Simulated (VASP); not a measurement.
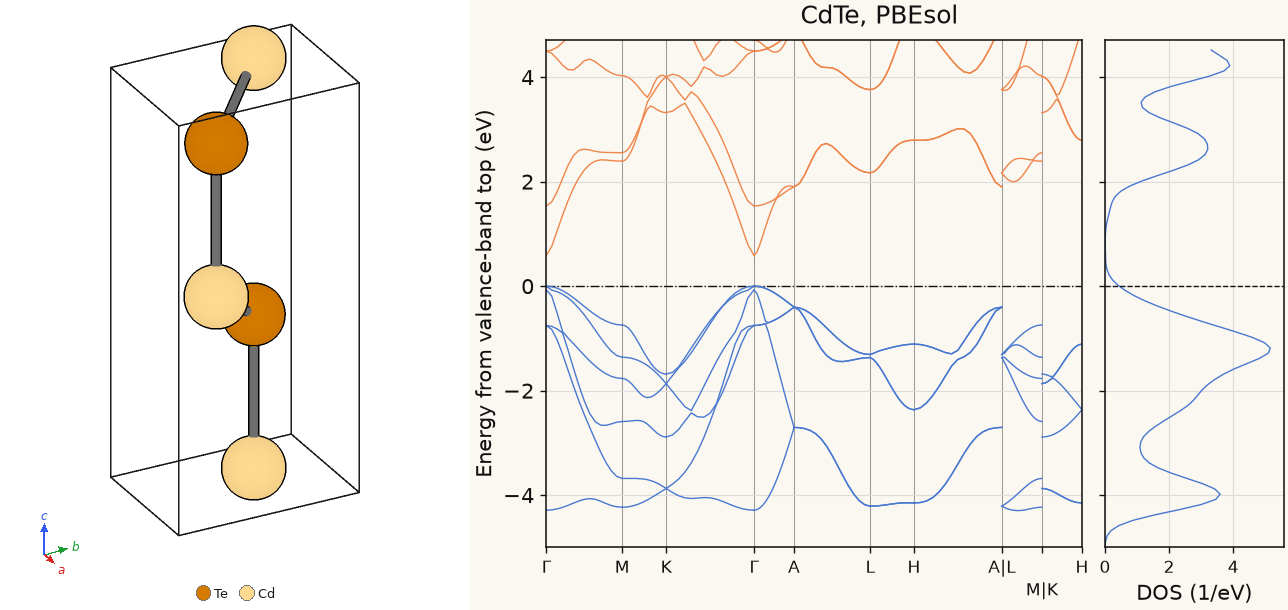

Band structure and density of states, beside the structure. Energies are counted from the top of the valence band. The DOS curve is built from the levels of the k mesh with Gaussians 0.55 eV wide, which also blur the band edges; ripples of that width can come from the mesh.

The material is wurtzite CdTe, space group P6_3mc, 4 atoms in the cell; a = 4.633 Å, c = 7.602 Å (hexagonal axes).

Computed with VASP 6.6.1: PBEsol, VASP PAW PBE potentials, release 64 (Te, Cd), no spin polarisation, no spin-orbit coupling, 8×8×4 k mesh, 520 eV cutoff, Gaussian smearing of 0.02 eV.

> Read off the fundamental gap and say whether it is direct.

The material is gapped. The gap along this path is 0.59 eV and direct: both edges lie at Γ.

> How much do the top valence band and the lowest conduction band disperse along the path?

The top valence band spans 1.7 eV and the lowest conduction band 3.0 eV.

The PAW data sets were made with another functional. Spin-orbit coupling is left out, which matters for Te. LDA, GGA and most meta-GGA functionals understate gaps. The usual form of CdTe is zincblende.

Cost: the PBEsol band structure behind this (4 atoms in its input) took 6 min on one MPI rank of AMD EPYC 7R13 (Zen 3). Launch command: `mpirun -np 1 vasp_std > vasp.out`. The host was shared with other jobs.
